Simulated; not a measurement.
**Al12H (slab): density, localisation and related maps**

Input file:

```
crystal:
  lattice:
    - [5.7135165838, 0.0, 0.0]
    - [-2.8567582919, 4.9480505065, 0.0]
    - [0.0, 0.0, 21.6013781936]
  atoms:
    - { symbol: Al, position: [0.3333333333, 0.1666666667, 0.1851733702] }
    - { symbol: Al, position: [0.3333333333, 0.6666666667, 0.1851733702] }
    - { symbol: Al, position: [0.8333333333, 0.1666666667, 0.1851733702] }
    - { symbol: Al, position: [0.8333333333, 0.6666666667, 0.1851733702] }
    - { symbol: Al, position: [0.1666666667, 0.3333333333, 0.2916813828] }
    - { symbol: Al, position: [0.1666666667, 0.8333333333, 0.2916813828] }
    - { symbol: Al, position: [0.6666666667, 0.3333333333, 0.2916813828] }
    - { symbol: Al, position: [0.6666666667, 0.8333333333, 0.2916813828] }
    - { symbol: Al, position: [0.0, 0.0, 0.398186547] }
    - { symbol: Al, position: [0.0, 0.5, 0.398186547] }
    - { symbol: Al, position: [0.5, 0.0, 0.398186547] }
    - { symbol: Al, position: [0.5, 0.5, 0.398186547] }
    - { symbol: H, position: [0.0, 0.0, 0.5171604373], spin: 1.0 }
basis:
  ecutwfc: 420
kpoints:
  mp_grid: { grid: [6, 6, 1] }
hamiltonian:
  xc: pbe
  pseudopotentials: { kind: paw, paw: { folder: soft_1 } }
scf:
  occupations: { method: gaussian, width: 0.1 }
output:
  forces: true
  eigenvalues: true
  populations: true
  write_density: true
  write_potential: true
  elf: true
  volumetric_format: npy
magnetization:
  spin_polarized: true
efield:
  axis: 3
  dipole_correction: true
  ramp_width: 0.04
```

Run with:

```sh
dft run input.yaml --threads 4 --pin off --max-ram 12288MiB --backend cpu --events-out ev --progress --plain --runs-dir out
```

A point of a scan over the structure, not its minimum; not relaxed (largest force 1.5 eV/Å); PAW files of the earlier set (soft_1); spin-polarised.

Theory: DFT PBE, scalar-relativistic, plane waves, PAW.

Core electrons are frozen (PAW), and the valence fields are smoothed inside the atomic spheres.

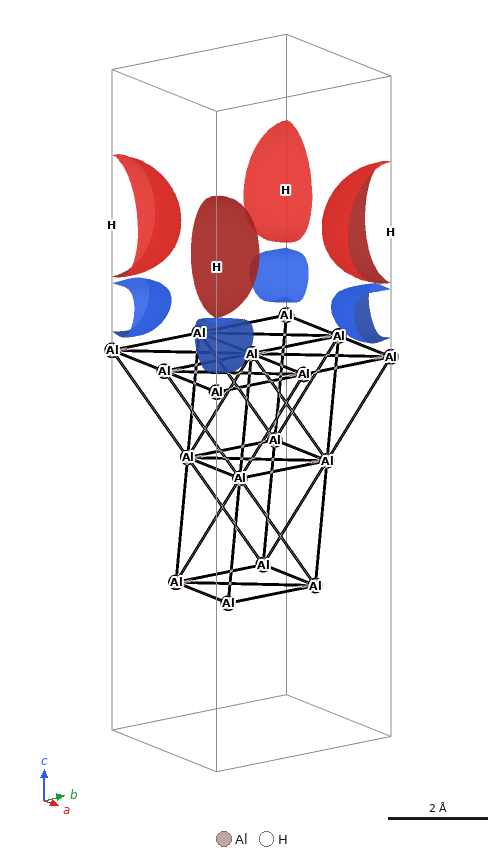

Figure 1. Isosurfaces of the spin density (up minus down) at +0.005 (red) and −0.005 e/Å³ (blue), seen slightly off an axis. Sticks mark near contacts.

### Describe the spin distribution.

The largest spin moments sit on H: +0.3 μB in one cell of 13 atoms: a single local moment. The cell of the calculation (13 atoms) carries 0.3 μB of net spin moment.

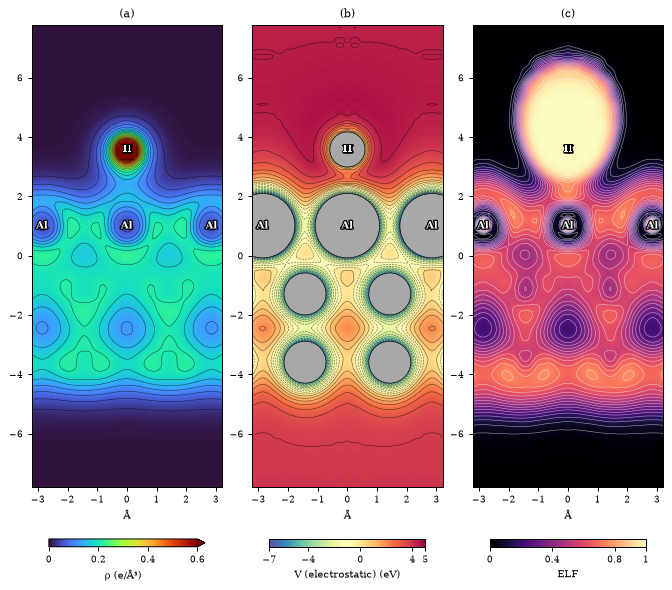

Figure 2. (a) valence pseudo-density; (b) electrostatic potential (local pseudopotential plus Hartree) felt by an electron; (c) electron localisation function on the (11̄0) plane of the calculation cell, a cut from vacuum to vacuum. Grey discs cover the atomic cores in the potential map.

### Interpret the plot.

The section cuts through Al and H sites. Atoms just off the plane (Al, 0.8 Å away) can leave unmarked features too. Al–H (2.57 Å): ρ is about 0.14 e/Å³ halfway; the ELF climbs to about 1 towards the hydrogen. Al–Al (2.86 Å): the density is about 0.2 e/Å³ at the midpoint; the ELF peaks at about 0.70 between the atoms. The density dies away to nearly zero in the vacuum.

### Does the calculation make it a metal, or give it a gap?

It is gapless in this calculation (a metal or semimetal).

The PBE single point behind this (13 atoms in its input) took 33 s on 4 threads of Arm Neoverse N1, with a peak memory of 0.95 GiB. The host was shared with other jobs. The program was a development build.
